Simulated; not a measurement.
Run report: Cu₂₇O₁₄, single-point calculation (part 2 of 2)

Cu₂₇O₁₄ (defect cell, 41 atoms in the cell); DFT, RPBE, plane waves, PAW, spin-polarised; cutoff 420 eV, 1×1×1 k-mesh, Fermi–Dirac smearing of 0.001 eV, collinear spins. The structure derives from a Materials Project entry. The settings are looser than a standard set-up, so the numbers are not reference values.

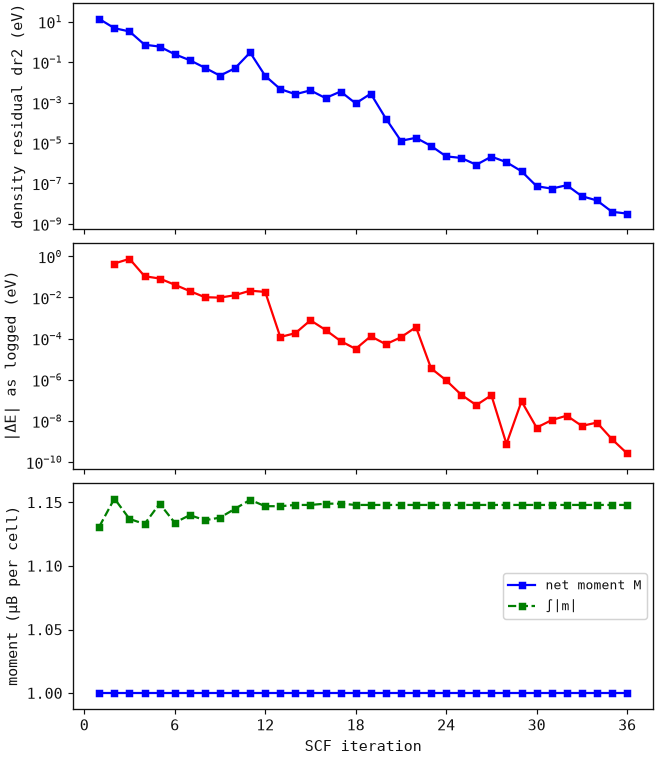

Convergence of the self-consistent field: density residual dr2, size of the energy change and magnetic moment against the SCF iteration. The residual falls unevenly and jumps up by a factor of two or more 5 times on the way down. The net moment stays at 1.0 μB per cell.

```
SCF converged after 36 iterations
Magnetization: 1.0000 μB (299.0000 up, 298.0000 down)
Absolute magnetization: 1.1571 μB (∫|ρ↑−ρ↓|, with the PAW one-centre terms)
Spin contamination: 0.0019 ħ² per cell (⟨S²⟩ above its minimum at these occupations)
Per-site moments (μB) at R_I (Å): [(0.03841400988398042, 0.7497383362720352), (0.029123856752420484, 0.7500623305035912), (0.02419035118316247, 0.749608614538896), (0.024487344736555006, 0.7496348031212307), (0.02934044623489525, 0.7501380584386601), (0.038443262437355505, 0.7496844505012178), (0.07140877665897609, 0.7356673474151239), (0.0006114913707610761, 0.7493981178815721), (0.046547142455836014, 0.7481704776099024), (0.07144727234133712, 0.7356056161057833), (0.046620710786090445, 0.7480942996040761), (0.0005867133161467232, 0.7494545010854087), (-0.0026004869614341263, 0.7476480348039669), (0.06304030667459798, 0.7356521849535795), (0.06314476852537206, 0.7357099065989029), (0.04027757528450128, 0.7484566197520421), (0.040068576508408144, 0.7484708342341845), (0.02613992464492432, 0.7486767828654027), (-0.0037850956952139867, 0.7492712244635029), (0.026083514696815947, 0.7486768059262073), (0.04032472937528279, 0.7357297339899889), (-0.00308782648212149, 0.7501928952127488), (9.657020343872999e-6, 0.7477629319296387), (0.007544007523423646, 0.7497281288485236), (0.04009654414764414, 0.7356865433962255), (0.007777626491078744, 0.7498266062281482), (1.802835484327392e-5, 0.747771418075245), (0.03362107559261118, 0.7356521849535795), (0.009130228420437432, 0.7497383362720352), (0.012063366122455836, 0.7477629319296387), (0.02013424978092963, 0.7484708342341845), (0.00947824809344438, 0.7480942996040761), (-0.0009433802921005652, 0.7492712244635029), (0.0025295346830929476, 0.7476706274287802), (0.009097174008671773, 0.7496844505012178), (0.03372157192352845, 0.7356056161057833), (0.020277927809330017, 0.7484566197520421), (0.012100642742106614, 0.747771418075245), (0.002545927675367197, 0.7476480348039669), (-0.001003361737252282, 0.7492917145976319), (0.009499776798143162, 0.7481704776099024)]
Free energy (F): -186969.079794 eV
Harris-Foulkes:  -186969.079794 eV  (|F-HF|=2.36e-9)
Internal energy: -186969.079793 eV  (E = F + TS)
E sigma→0 (E₀):  -186969.079794 eV
Entropy (-TS):   -0.000001 eV (-0.000 meV/atom)
Fermi energy:    11.481647 eV
--- Per-component energies (eV) ---
  E_band       = -12021.647698
  E_kinetic    = 10536.809393
  E_local      = -133343.581594  (includes V_loc(G=0)·N_el)
  E_nonlocal   = 11305.206703
  E_hartree    = 58340.800677
  E_xc         = -3423.133509
  E_vxc        = -4391.935280  (∫ρ·V_xc dr)
  E_paw        = -47350.241949  (= ΣΔE_a)
  E_vpaw       = -12809.790377  (= ΣTr[D̂ρ^β])
  E_aug_tail   = 0.042163  (compensation charges beyond the density's cutoff)
  E_ewald      = -83033.548009
  E_core_change = -1.433668  (= ΣΔE_core)
  E_smearing   = -0.000001  (= −TS)
  E_closure    = -0.000000  (closes the sum)
  Σ components = -186969.079794   (vs F -186969.079794, Δ=0.00e0)
--- Forces (eV/Å), atoms counted from 1 ---
  atom   1  Cu     0.03690756     0.04293699    -0.02065435
  atom   2  Cu     0.05252824     0.02727538     0.04333721
  atom   3  Cu     0.07139398     0.14496728     0.08367038
  atom   4  Cu    -0.07067845    -0.14465556    -0.08246168
  atom   5  Cu    -0.05266216    -0.02783128    -0.04430808
  atom   6  Cu    -0.03564136    -0.04242164     0.01989415
  atom   7  Cu     0.04051860    -0.02986776    -0.04452332
  atom   8  Cu     0.00319237    -0.03569887     0.02780782
  atom   9  Cu     0.08487759     0.05328849     0.02825759
  atom  10  Cu    -0.04003453     0.03136853     0.04184544
  atom  11  Cu    -0.08562638    -0.05339461    -0.02677788
  atom  12  Cu    -0.00542841     0.03616000    -0.02847803
  atom  13  Cu    -0.00004931    -0.00045936     0.00059112
  atom  14  Cu     0.00188747     0.02018787    -0.08309699
  atom  15  Cu    -0.00233730    -0.01751621     0.07911045
  atom  16  Cu    -0.00422991     0.00906434    -0.02101129
  atom  17  Cu     0.00388912    -0.01033875     0.02055248
  atom  18  Cu    -0.05555833    -0.07463875    -0.06288430
  atom  19  Cu    -0.00067753    -0.00060365    -0.00073094
  atom  20  Cu     0.05687465     0.07387795     0.06346519
  atom  21  Cu     0.06821131     0.04240850    -0.02468553
  atom  22  Cu    -0.00210110     0.00014205    -0.00115413
  atom  23  Cu    -0.00568757     0.02042121     0.02655271
  atom  24  Cu    -0.08642260    -0.02399915     0.03774157
  atom  25  Cu    -0.06677582    -0.04115404     0.02536159
  atom  26  Cu     0.08614432     0.02371806    -0.03742834
  atom  27  Cu     0.00619695    -0.02238704    -0.02574038
  atom  28  O     -0.68369784    -0.65851307     0.70012225
  atom  29  O     -0.06099144     0.03338445     0.02189373
  atom  30  O      0.10881982    -0.02242448     0.01946091
  atom  31  O      0.05419660    -0.02955965     0.00441409
  atom  32  O      0.19631253     0.15563119     0.00094873
  atom  33  O      0.04051377     0.04655870     0.02022072
  atom  34  O     -0.04029035     0.12270386     0.07761788
  atom  35  O      0.06223391    -0.03358780    -0.01978751
  atom  36  O      0.68611268     0.65616200    -0.69870846
  atom  37  O     -0.05412337     0.03214130    -0.00321324
  atom  38  O     -0.10820668     0.02317322    -0.02109587
  atom  39  O      0.04116155    -0.12159667    -0.07748334
  atom  40  O     -0.04197218    -0.04741944    -0.01839542
  atom  41  O     -0.19878144    -0.15750459    -0.00024719
  max |Σ_I F_I| component: 1.05e-6 eV/Å
--- Band table (eV) ---
  k-point 0 ↑: bands = ["-100.7291", "-100.7126", "-100.7118", "-100.7003", "-100.6986", "-100.6975", "-100.6962", "-100.6898", "-100.6898", "-100.6708", ... 149 levels left out ..., "6.1729", "6.2721", "6.4103", "6.6284", "7.0241", "7.6907", "7.7080", "7.7346", "7.7590", "7.7716", "7.9491", "8.2630", "8.2776", "8.3442", "8.5389", "8.5654", "8.5714", "8.6034", "8.6337", "8.6880", "8.7278", "8.7370", "8.7428", "8.7915", "8.8243", "8.9624", "8.9812", "9.0107", "9.0114",
      "9.0147", "9.0250", "9.0380", "9.0581", "9.1010", "9.1077", "9.1186", "9.1420", "9.1578", "9.1840", "9.2072", "9.2218", "9.2320", "9.2351", "9.2440", "9.2528", "9.2756", "9.2760", "9.2805", "9.2962", "9.3090", "9.3173", "9.3181", "9.3266", "9.3481", "9.3567", "9.3626", "9.3814", "9.3949", "9.4432", "9.4588", "9.4647", "9.4764", "9.4869", "9.5137", "9.5436", "9.5895", "9.5921", "9.6037", "9.6262",
      "9.6340", "9.6401", "9.6472", "9.6488", "9.6632", "9.6654", "9.6753", "9.6780", "9.6957", "9.7160", "9.7399", "9.7456", "9.7593", "9.7653", "9.7840", "9.8010", "9.8167", "9.8300", "9.8336", "9.8396", "9.8457", "9.8558", "9.8595", "9.8658", "9.8765", "9.8790", "9.8831", "9.8843", "9.9026", "9.9294", "9.9549", "9.9630", "9.9705", "9.9971", "10.0294", "10.0332", "10.0428", "10.0724", "10.1566", "10.1774",
      "10.1847", "10.1871", "10.2044", "10.2166", "10.2265", "10.2435", "10.2785", "10.3037", "10.3137", "10.3504", "10.3579", "10.3967", "10.4016", "10.4603", "10.5463", "10.5936", "10.9965", "11.0992", "11.1212", "11.1516", "11.1604", "11.1754", "11.1902", "11.2257", "11.2429", "11.2636", "11.3524", "11.3583", "11.3649", "11.3768", "11.4152", "13.6292", "13.6442", "13.6667", "13.6849", "13.7668", "13.9956", "14.1816", "14.2311", "14.2952",
      "14.4392", "14.5250", "14.5795", "14.6568", "14.7518", "14.8036", "15.0750", "15.1300", "15.2221", "15.2734", "15.4691", "15.8078", "16.6377", "16.6872", "16.6899", "16.7923", "16.9500", "16.9941", "17.0006", "17.1257", "17.2355", "18.0965", "18.1088", "18.2228", "18.2413", "18.4053", "18.4868", "18.8595", "18.8868", "18.9675", "19.0900", "19.2429", "19.5261", "19.5380", "19.9003", "19.9032", "20.0178", "20.1983", "20.2122", "20.2327",
      "20.5895", "20.8901", "20.9843", "21.0691", "21.2943", "21.3190", "21.5248", "22.1187", "22.1810", "22.3788", "22.5482"]
  k-point 0 ↓: bands = ["-100.7332", "-100.6903", "-100.6889", "-100.6601", "-100.6596", "-100.6449", "-100.6439", "-100.5968", "-100.5968", "-100.5907", ... 149 levels left out ..., "6.2130", "6.2934", "6.4294", "6.6962", "7.0865", "7.7165", "7.7429", "7.7809", "7.7827", "7.8033", "7.9922", "8.2933", "8.3103", "8.3732", "8.5887", "8.6129", "8.6234", "8.6437", "8.6726", "8.7179", "8.7512", "8.7545", "8.7710", "8.8055", "8.8472", "8.9792", "9.0099", "9.0298", "9.0370",
      "9.0409", "9.0468", "9.0615", "9.0800", "9.1215", "9.1320", "9.1449", "9.1674", "9.1793", "9.2017", "9.2347", "9.2455", "9.2577", "9.2612", "9.2715", "9.2835", "9.2969", "9.3046", "9.3067", "9.3196", "9.3255", "9.3405", "9.3426", "9.3530", "9.3791", "9.3795", "9.3901", "9.4015", "9.4254", "9.4740", "9.4858", "9.4880", "9.5041", "9.5096", "9.5449", "9.5677", "9.6200", "9.6256", "9.6412", "9.6544",
      "9.6622", "9.6696", "9.6708", "9.6810", "9.6874", "9.6926", "9.7006", "9.7048", "9.7147", "9.7360", "9.7629", "9.7742", "9.7816", "9.7845", "9.8069", "9.8209", "9.8372", "9.8543", "9.8627", "9.8647", "9.8790", "9.8793", "9.8828", "9.8884", "9.8942", "9.8981", "9.9126", "9.9157", "9.9339", "9.9509", "9.9823", "9.9829", "9.9936", "10.0313", "10.0525", "10.0537", "10.0659", "10.0971", "10.1810", "10.1957",
      "10.2129", "10.2138", "10.2329", "10.2533", "10.2603", "10.2703", "10.3009", "10.3226", "10.3437", "10.3718", "10.3855", "10.4229", "10.4317", "10.4912", "10.5906", "10.6549", "11.0493", "11.1367", "11.1576", "11.1815", "11.1890", "11.2038", "11.2234", "11.2626", "11.2853", "11.2966", "11.3922", "11.4078", "11.4176", "11.4713", "11.4920", "13.6486", "13.6686", "13.7002", "13.7178", "13.8077", "14.0261", "14.1889", "14.2354", "14.3077",
      "14.4501", "14.5509", "14.5985", "14.6777", "14.7748", "14.8190", "15.0924", "15.1571", "15.2340", "15.2946", "15.4849", "15.8227", "16.6427", "16.6923", "16.6973", "16.7970", "16.9767", "16.9974", "17.0171", "17.1349", "17.2400", "18.1022", "18.1158", "18.2272", "18.2512", "18.4084", "18.4916", "18.8631", "18.8914", "18.9763", "19.1010", "19.2439", "19.5289", "19.5420", "19.9054", "19.9066", "20.0266", "20.2010", "20.2218", "20.2370",
      "20.5964", "20.8934", "20.9881", "21.0737", "21.3004", "21.3198", "21.5283", "22.1235", "22.1867", "22.3858", "22.5550"]
```

## Key numbers

| quantity | value |
| --- | --- |
| outcome | converged |
| electrons treated | 597 |
| free energy | −186969.0798 eV |
| Fermi energy | 11.482 eV |
| gap on the k-point mesh | 0.02 eV |
| net moment of the cell | 1.00 μB |
| integrated absolute moment | 1.16 μB |
| largest force (length of the vector) | 1.180 eV/Å |
| hardware | 4 threads of Intel Xeon @ 2.70GHz, 189 GiB of memory available, shared host |
| wall time | 35 s (CPU time 2.1 min) |
| peak memory | 1.7 GiB |

## Notes

Settings noted for this run: kpoints.mp_grid.grid set to [1, 1, 1] (from [2, 2, 2]); scf.occupations.method set to fermi_dirac (from gaussian); scf.occupations.width set to 0.001 (from 0.01); hamiltonian.xc set to rpbe (from lda); basis.ecutwfc removed. These settings are looser than, or depart from, a standard set-up, so the numbers are not reference values for this system.
